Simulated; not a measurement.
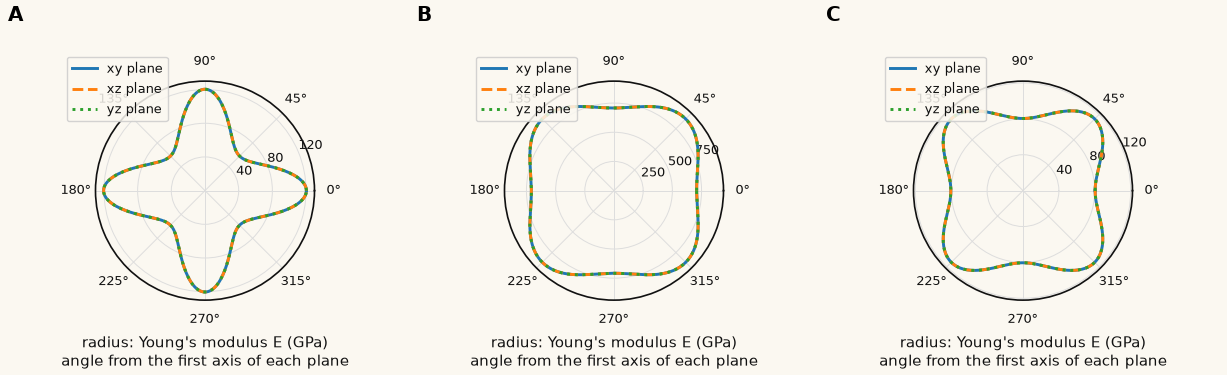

Each panel shows the Young's modulus as a function of direction in the xy, xz and yz planes for one of these solids: BN, F-43m (No. 216), 6.0 Å³/atom; GaAs, F-43m (No. 216), 22.6 Å³/atom; SnSe, Fm-3m (No. 225), 27.3 Å³/atom.

Computed with an electronic-structure code: all-electron LAPW DFT, no spin polarisation; elastic constants in Voigt order on the axes of the given cell. Level: PBEsol.

> Match the panels to the solids.

A is SnSe (E along x, y, z: 120, 120, 120 GPa); B is BN (E along x, y, z: 708, 708, 708 GPa); C is GaAs (E along x, y, z: 80.4, 80.4, 80.4 GPa).

For BN, limits of the calculation: cell stressed by over 3 GPa.

Time and hardware: 3 timed runs behind this (PBEsol elastic-constant) took 23 s to 2.9 min of wall time each, on one thread of various Arm Neoverse and Intel Xeon processors. Shared hosts; development build.
